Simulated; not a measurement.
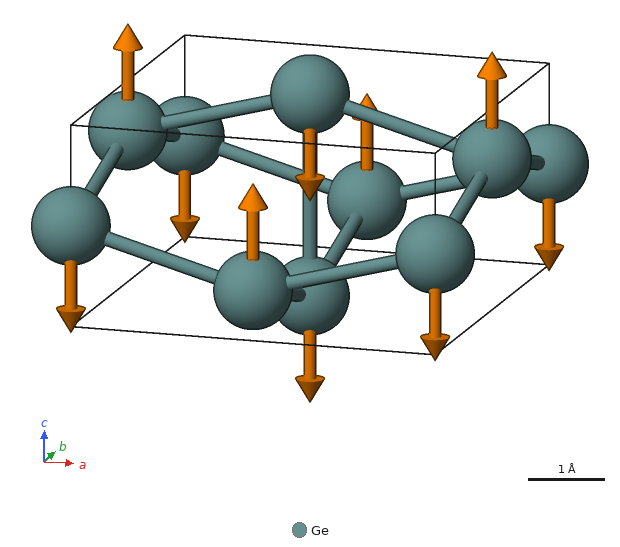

The lowest optical mode of solid Ge, space group I4₁/amd (No. 141), at the zone centre. Displacements are drawn as orange arrows; their common scale and sign are arbitrary. A ball-and-stick model of the conventional cell (2 times the calculation's cell), seen slightly off an axis. Lengths and directions refer to the drawn axes.

All numbers below come from DFT LDA, scalar-relativistic, plane waves, PAW. (plane-wave cutoff 420 eV; k-point mesh 16 × 16 × 16; occupations fermi dirac; smearing width 0.15 eV; no spin polarisation)

The frequencies depend somewhat on the k-mesh and the smearing.

Q: Is this crystal at a minimum with respect to the drawn distortion?

A: Yes: this softest mode has a real frequency, and so have all others here. That speaks for this wave vector alone: the rest of the zone isn't judged here. This is the B₁g mode at 73 cm⁻¹, the lowest optical level, Raman-active by symmetry. All motion is along c; atoms of one kind move against one another, with no net shift of their sublattice.

Cost: the LDA phonon run behind this took 87 s of wall time on one thread of Intel Xeon Platinum 8488C (Sapphire Rapids), with a peak memory of 1.5 GiB. The command was `dft run input.yaml --threads 1 --pin off --max-ram 3072MiB --backend cpu --events-out ev --progress --plain --runs-dir out`. The host was shared, and the program was a development build.
